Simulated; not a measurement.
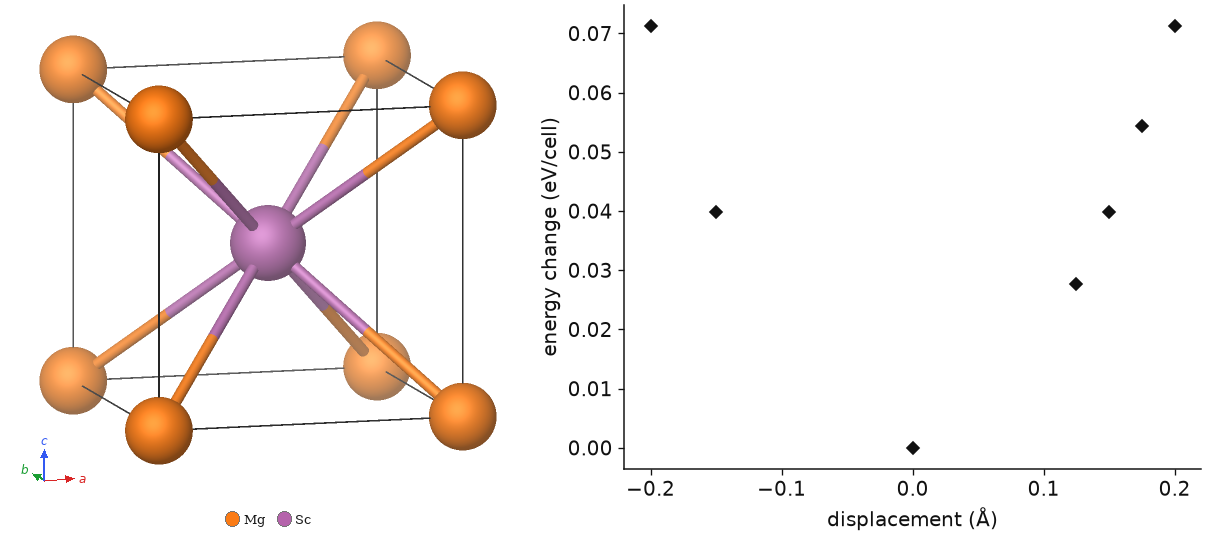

The plot gives the computed energy change against displacement for MgSc, space group Pm-3m (No. 221). The cell is drawn beside the plot.

The given structure:
```
CELL_PARAMETERS angstrom
3.59645 0.00000 0.00000
0.00000 3.59645 0.00000
0.00000 0.00000 3.59645
ATOMIC_POSITIONS crystal
Mg 0.00000 0.00000 0.00000
Sc 0.50000 0.50000 0.50000
```

Method: all atoms of one element of a crystal moved along a line, all else fixed, by plane-wave density functional theory with PAW datasets, free energies less that of the undisturbed cell; scalar-relativistic. Level: LDA, no spin polarisation.

```json
{"setting": "wave cutoff", "value": "420 eV"}
{"setting": "k mesh", "value": "14×14×14"}
{"setting": "occupations", "value": "Gaussian"}
{"setting": "smearing width", "value": "0.15 eV"}
{"setting": "k shift", "value": "(0, 0, 0) (mesh steps)"}
{"setting": "start", "value": "as given"}
{"setting": "moved element", "value": "Sc"}
{"setting": "direction", "value": "(0.5774, 0.5774, 0.5774) (Cartesian unit vector)"}
```

The points at displacement −0.15, −0.05, 0.1 and 0.2 follow from computed ones by symmetry.

The points at displacement −0.100 Å, −0.050 Å, 0.050 Å and 0.100 Å are left out of the plot. What values does the calculation give there?

```tsv
displacement (Å)	energy change (eV/cell)
-0.100	0.0176
-0.050	0.0044
0.050	0.0044
0.100	0.0176
```

Keep in mind: reference crystal is not relaxed.

Run times: 7 of the runs behind this (LDA single point; inputs of 2 atoms) needed 4.8 to 18 s of wall time each (median 18 s), on one thread (processor not recorded). The program was a development build.
